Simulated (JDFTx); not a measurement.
**Energy of Sn along an even scaling of the cell**

System: Sn (Immm, 1 atom in the cell).
Method: Kohn-Sham DFT of a periodic cell, PBE, PseudoDojo-SR-PBE-0.5-standard, no spin polarisation (JDFTx 1.7.0 (patched build)).

The 7 runs differ only in the geometry, by an even scaling of the cell at fixed fractional positions. The structure derives from a Materials Project entry.

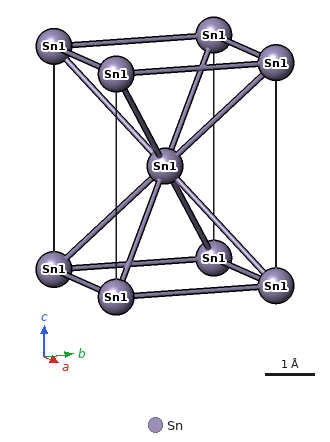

Figure 1. The structure of run 4 (ball-and-stick view of the cell 2 times as large as that of the calculation, set on its symmetry axes, seen slightly off an axis; atoms are numbered from 1 in the order of the input).

### Input of run 4
```
lattice \
   -3.2626858535     3.2626858535     3.2626858535 \
    3.3552975514    -3.3552975514     3.3552975514 \
    4.4188259657     4.4188259657    -4.4188259657
coords-type Lattice
ion Sn     0.0000000000     0.0000000000     0.0000000000 1

ion-species pseudo/Sn.upf
elec-cutoff 36
elec-ex-corr gga-PBE
kpoint-folding 11 11 11
elec-smearing Fermi 0.0018374661
elec-n-bands 13
electronic-SCF nIterations 100 energyDiffThreshold 1e-08
electronic-minimize nIterations 30 energyDiffThreshold 1e-7
forces-output-coords Cartesian

dump-name run.$VAR
dump End Ecomponents EigStats BandEigs Kpoints Forces Stress ElecDensity Dtot KEdensity
```

Command:
```bash
jdftx -c 1 -i Sn.in -o Sn.out
```

Lattice vectors (Å) and fractional positions of run 4:
```
  -1.726539    1.775547    2.338342
   1.726539   -1.775547    2.338342
   1.726539    1.775547   -2.338342
Sn  0.000000  0.000000  0.000000
```

Run 6 differs from it as follows:
```diff
-   -3.2626858535     3.2626858535     3.2626858535 \
-    3.3552975514    -3.3552975514     3.3552975514 \
-    4.4188259657     4.4188259657    -4.4188259657
+   -3.3056208541     3.3056208541     3.3056208541 \
+    3.3994512669    -3.3994512669     3.3994512669 \
+    4.4769750809     4.4769750809    -4.4769750809
```

### Results, with one run withheld

| run | volume per atom (Å³) | free energy per atom, from the lowest run given (meV) | pressure (GPa) |
| --- | --- | --- | --- |
| 1 | 26.953 | 7.13 | 2.13 |
| 2 | 27.526 | 1.58 | 0.95 |
| 3 | 28.100 | 0.00 | −0.09 |
| 4 | 28.673 | 1.94 | −1.01 |
| 5 | 29.247 | 6.99 | −1.83 |
| 6 | 29.820 | ? | ? |
| 7 | 30.394 | 25.15 | −3.22 |

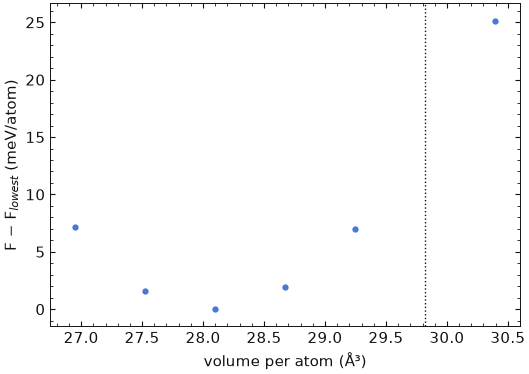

Figure 2. Free energy per atom of the runs given; the dotted line marks run 6.

Estimate the energy of run 6 from the others.

A cubic polynomial in V^(−2/3) (the Birch–Murnaghan form), fitted to the 6 runs given, misses them by at most 0.01 meV per atom. With x = V^(−2/3) − 0.10732 Å⁻², it reads F = 0.76065 − 1577.9 x + 8.0528e+05 x² + 2.9423e+06 x³ (meV per atom). At run 6 it gives 14.83 meV per atom, and the run itself gives 14.84. The slope of the fit gives a pressure −dF/dV of −2.55 GPa there, and the run prints −2.57 GPa. The fit has its minimum at 28.060 Å³ per atom, where V d²F/dV² gives 48.4 GPa. Cell shape and fractional positions are held, so this is the stiffness under even scaling; the relaxed bulk modulus wasn't computed.

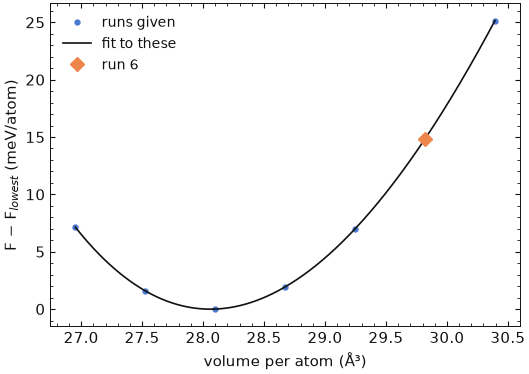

Figure 3. The fit and the withheld run.

### Some lines of the output (run 6)
```
[...]
unit cell volume = 201.236
     Etot =      -67.7202828185842520
        F =      -67.7204059023661102
	HOMO-LUMO gap: +0.001641
	Optical gap  : +0.022913 at state 142 ( [ +0.181818 +0.181818 +0.272727 ] spin 0 )
```

Timing: 7 timed runs behind this (PBE equation of state) took 2.4 to 2.5 min of wall time each (median 2.5 min), on one thread of Arm Neoverse V1. The hosts were shared with other jobs.
